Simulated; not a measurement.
## HfN: one change and its effect

System: HfN (Cm, 2 atoms in the cell).
Method of run 1: DFT PBEsol, scalar-relativistic, plane waves, PAW, no spin polarisation.

The structure derives from a Materials Project entry. Text and figures count atoms from 1; the logs count them from 0 in places.

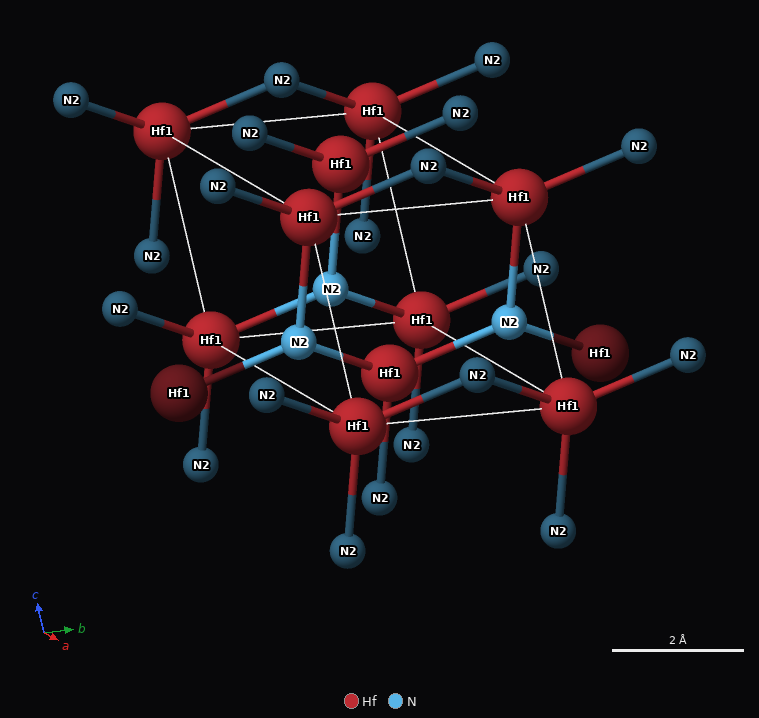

**Figure 1.** The structure as given in the input (ball-and-stick view of the cell 2 times as large as that of the calculation, set on its symmetry axes, seen slightly off an axis; neighbours outside the cell are drawn fainter; atoms are numbered from 1 in the order of the input). An atom can appear more than once, as a periodic image. Near neighbours in the periodic cell (some may lie outside the picture): Hf has 3 N at 1.99 to 2.10 Å; N has 3 Hf at 1.99 to 2.10 Å.

### The input, run 1
```yaml
crystal:
  lattice:
    - [0.0, 2.454822, 2.454822]
    - [2.454822, 0.0, 2.454822]
    - [2.454822, 2.454822, 0.0]
  atoms:
    - { symbol: Hf, position: [0.0, 0.0, 0.0] }
    - { symbol: "N", position: [0.6888957733, 0.6888957733, 0.7246898006] }
basis:
  ecutwfc: 420
kpoints:
  mp_grid: { grid: [16, 16, 16] }
hamiltonian:
  xc: pbesol
scf:
  occupations: { method: gaussian, width: 0.15 }
output:
  forces: true
  stress: true
  eigenvalues: true
```

Command:
```bash
dft run input.yaml --threads 1 --pin off --max-ram 2560MiB --backend cpu --events-out ev --progress --plain --runs-dir out
```

Hardware: 1 thread of Intel Xeon @ 2.70GHz, 189 GiB of memory available, shared host.

### Output, shortened to warnings, some set-up lines, iterations and results (run 1)
```
Basis set: ecut = 420 eV, 561 PW (Γ), exchange–correlation on 48×48×48 points (8 copies of the dense FFT grid, shifted against one another)
Symmetry: 2 space group operations
k-points: 1098 of 4096 (time reversal used)
Initial density: superposition of atomic densities (neutral atoms: chi_scale 0, normalization atom), corrected by the library's trained network
[...]
SCF iter   1: F=—  HF=-15978.918968 eV  |F-HF|=—  |Δ(HF+E_count)|=         —  Δρ=1.14e-2  dr2=3.80e-2  ethr=1.77e-3  ⟨swp⟩=4.2  Hψ=84697  notcnv=0
SCF iter   2: F=—  HF=-15978.911030 eV  |F-HF|=—  |Δ(HF+E_count)|=   7.94e-3  Δρ=3.31e-3  dr2=2.90e-3  ethr=1.22e-4  ⟨swp⟩=1.1  Hψ=30815  notcnv=0
SCF iter   3: F=—  HF=-15978.910767 eV  |F-HF|=—  |Δ(HF+E_count)|=   2.63e-4  Δρ=1.59e-3  dr2=8.40e-4  ethr=9.37e-6  ⟨swp⟩=2.1  Hψ=32542  notcnv=0
SCF iter   4: F=—  HF=-15978.910749 eV  |F-HF|=—  |Δ(HF+E_count)|=   1.79e-5  Δρ=7.35e-4  dr2=1.42e-4  ethr=2.71e-6  ⟨swp⟩=2.0  Hψ=38754  notcnv=0
SCF iter   5: F=—  HF=-15978.910631 eV  |F-HF|=—  |Δ(HF+E_count)|=   1.18e-4  Δρ=3.18e-4  dr2=2.09e-5  ethr=4.57e-7  ⟨swp⟩=2.6  Hψ=40338  notcnv=0
SCF iter   6: F=—  HF=-15978.910631 eV  |F-HF|=—  |Δ(HF+E_count)|=   2.66e-7  Δρ=5.91e-5  dr2=9.19e-7  ethr=6.74e-8  ⟨swp⟩=2.4  Hψ=36884  notcnv=0
SCF iter   7: F=—  HF=-15978.910631 eV  |F-HF|=—  |Δ(HF+E_count)|=   2.08e-8  Δρ=1.67e-5  dr2=5.42e-8  ethr=3.23e-10  ⟨swp⟩=4.8  Hψ=110214  notcnv=0
SCF iter   8: F=-15978.910631 eV  HF=-15978.910631 eV  |F-HF|=2.39e-9  |Δ(HF+E_count)|=   1.02e-7  Δρ=4.26e-6  dr2=4.53e-9  ethr=1.75e-10  ⟨swp⟩=5.0  Hψ=82844  notcnv=0
SCF 1 converged in 8 iterations: F = -15978.910631 eV  dr2 = 4.53e-9
SCF converged after 8 iterations
Free energy (F): -15978.910631 eV
Harris-Foulkes:  -15978.910631 eV  (|F-HF|=2.39e-9)
Internal energy: -15978.898819 eV  (E = F + TS)
E sigma→0 (E₀):  -15978.904725 eV
Entropy (-TS):   -0.011812 eV (-5.906 meV/atom)
Fermi energy:    17.367023 eV
--- Per-component energies (eV) ---
  E_band       = 2.896079
  E_kinetic    = 555.979152
  E_local      = -5680.746549  (includes V_loc(G=0)·N_el)
  E_nonlocal   = -1191.331927
  E_hartree    = 2631.299757
  E_xc         = -357.576032
  E_vxc        = -342.456085  (∫ρ·V_xc dr)
  E_paw        = -6930.571110  (= ΣΔE_a)
  E_vpaw       = 1398.851892  (= ΣTr[D̂ρ^β])
  E_aug_tail   = 0.000093  (compensation charges beyond the density's cutoff)
  E_ewald      = -5007.231393
  E_core_change = 1.279190  (= ΣΔE_core)
  E_smearing   = -0.011812  (= −TS)
  E_closure    = -0.000000  (closes the sum)
  Σ components = -15978.910631   (vs F -15978.910631, Δ=0.00e0)
--- Forces (eV/Å), atoms counted from 1 ---
  atom   1  Hf    -0.62099838    -0.62099838    -2.16483526
  atom   2  N      0.62099044     0.62099044     2.16484619
  max |Σ_I F_I| component: 1.09e-5 eV/Å
--- Stress (GPa, compression-positive) ---
        7.022003     -12.113960      -4.448269
      -12.113960       7.022003      -4.448269
       -4.448270      -4.448270       3.524168
  P = ⅓ Tr σ = 5.8561 GPa (58.561 kbar)
```

Run 2 used a changed input.

### The two runs side by side

| quantity | run 1 | run 2 |
| --- | --- | --- |
| outcome | converged | converged |
| free energy per atom (eV) | −7989.4553 | −7989.7168 |
| energy per atom, smearing taken to zero (eV) | −7989.4524 | −7989.7149 |
| gap on the mesh (eV) | 0.00 | 0.00 |
| pressure (GPa) | 5.86 | −2.78 |
| largest force (eV/Å) | 2.336 | 1.728 |
| SCF iterations | 8 | 8 |
| irreducible k-points | 1098 | 621 |
| plane waves at Γ | 561 | 561 |
| wall time (shared host) | 54 s | 29 s |

Which change of the input explains these differences?

The change (lines with − go, lines with + come):
```diff
-    - { symbol: "N", position: [0.6888957733, 0.6888957733, 0.7246898006] }
+    - { symbol: "N", position: [0.7194478866, 0.7194478866, 0.7805521134] }
```

With the same functional and potentials, run 2 lies 261.4 meV per atom lower. The pressure goes from 5.86 to −2.78 GPa. The largest force goes from 2.336 to 1.728 eV/Å. The number of SCF iterations is the same. The irreducible k-points go from 1098 to 621. On the same kind of shared host run 2 took about 0.54 times as long.

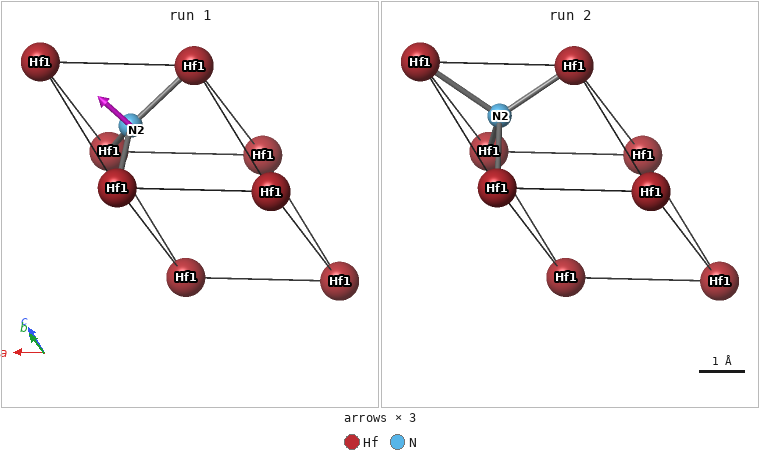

**Figure 2.** The two input geometries at one scale (ball-and-stick view of the cell of the calculation, seen at an oblique angle). The pink arrows on the first give the shifts of the atoms relative to the cell, magnified 3 times. The atom that moves furthest is N2 (0.34 Å). Hf stays in place. The lattice vectors keep their values. Among the contacts that change: Hf1–N2 2.545 → 2.216 Å.

### Output, shortened to warnings, some set-up lines, iterations and results (run 2)
```
Basis set: ecut = 420 eV, 561 PW (Γ), exchange–correlation on 48×48×48 points (8 copies of the dense FFT grid, shifted against one another)
Symmetry: 4 space group operations
k-points: 621 of 4096 (time reversal used)
Initial density: superposition of atomic densities (neutral atoms: chi_scale 0, normalization atom), corrected by the library's trained network
[...]
SCF iter   1: F=—  HF=-15979.452759 eV  |F-HF|=—  |Δ(HF+E_count)|=         —  Δρ=1.63e-2  dr2=8.41e-2  ethr=1.77e-3  ⟨swp⟩=4.2  Hψ=47831  notcnv=0
SCF iter   2: F=—  HF=-15979.433595 eV  |F-HF|=—  |Δ(HF+E_count)|=   1.92e-2  Δρ=3.14e-3  dr2=2.75e-3  ethr=2.71e-4  ⟨swp⟩=1.3  Hψ=17724  notcnv=0  defer=49
SCF iter   3: F=—  HF=-15979.433469 eV  |F-HF|=—  |Δ(HF+E_count)|=   1.26e-4  Δρ=1.50e-3  dr2=4.48e-4  ethr=8.86e-6  ⟨swp⟩=2.0  Hψ=17836  notcnv=0  defer=49
SCF iter   4: F=—  HF=-15979.433561 eV  |F-HF|=—  |Δ(HF+E_count)|=   9.13e-5  Δρ=6.61e-4  dr2=1.13e-4  ethr=1.45e-6  ⟨swp⟩=2.0  Hψ=21207  notcnv=0  defer=49
SCF iter   5: F=—  HF=-15979.433524 eV  |F-HF|=—  |Δ(HF+E_count)|=   3.65e-5  Δρ=2.41e-4  dr2=1.95e-5  ethr=3.65e-7  ⟨swp⟩=2.2  Hψ=20306  notcnv=0  defer=49
SCF iter   6: F=—  HF=-15979.433530 eV  |F-HF|=—  |Δ(HF+E_count)|=   5.84e-6  Δρ=7.32e-5  dr2=1.81e-6  ethr=6.28e-8  ⟨swp⟩=2.3  Hψ=16870  notcnv=0  defer=49
SCF iter   7: F=—  HF=-15979.433530 eV  |F-HF|=—  |Δ(HF+E_count)|=   1.58e-8  Δρ=2.47e-5  dr2=1.39e-7  ethr=5.85e-9  ⟨swp⟩=2.0  Hψ=19271  notcnv=0  defer=49
SCF iter   8: F=-15979.433530 eV  HF=-15979.433530 eV  |F-HF|=8.64e-9  |Δ(HF+E_count)|=   9.90e-8  Δρ=4.69e-6  dr2=8.21e-9  ethr=3.23e-10  ⟨swp⟩=6.0  Hψ=50604  notcnv=0
SCF 1 converged in 8 iterations: F = -15979.433530 eV  dr2 = 8.21e-9
SCF converged after 8 iterations
Free energy (F): -15979.433530 eV
Harris-Foulkes:  -15979.433530 eV  (|F-HF|=8.64e-9)
Internal energy: -15979.426026 eV  (E = F + TS)
E sigma→0 (E₀):  -15979.429778 eV
Entropy (-TS):   -0.007504 eV (-3.752 meV/atom)
Fermi energy:    17.654848 eV
--- Per-component energies (eV) ---
  E_band       = 1.040154
  E_kinetic    = 553.430459
  E_local      = -5659.535517  (includes V_loc(G=0)·N_el)
  E_nonlocal   = -1192.068381
  E_hartree    = 2620.334586
  E_xc         = -356.992049
  E_vxc        = -341.716464  (∫ρ·V_xc dr)
  E_paw        = -6929.857657  (= ΣΔE_a)
  E_vpaw       = 1400.264087  (= ΣTr[D̂ρ^β])
  E_aug_tail   = 0.000092  (compensation charges beyond the density's cutoff)
  E_ewald      = -5016.016749
  E_core_change = 1.279190  (= ΣΔE_core)
  E_smearing   = -0.007504  (= −TS)
  E_closure    = 0.000000  (closes the sum)
  Σ components = -15979.433530   (vs F -15979.433530, Δ=0.00e0)
--- Forces (eV/Å), atoms counted from 1 ---
  atom   1  Hf    -0.00000000    -0.00000000    -1.72792082
  atom   2  N      0.00000000     0.00000000     1.72789201
  max |Σ_I F_I| component: 2.88e-5 eV/Å
--- Stress (GPa, compression-positive) ---
       -2.400661      -8.179993       0.000000
       -8.179993      -2.400661       0.000000
        0.000000       0.000000      -3.544132
  P = ⅓ Tr σ = -2.7818 GPa (-27.818 kbar)
```

For both runs: Spin–orbit coupling is left out, which matters for Hf. The cell holds an odd number of electrons but the run has no spin polarisation. For run 1: The cell is under a pressure of 5.9 GPa at this level, so it is not at its volume of zero pressure.
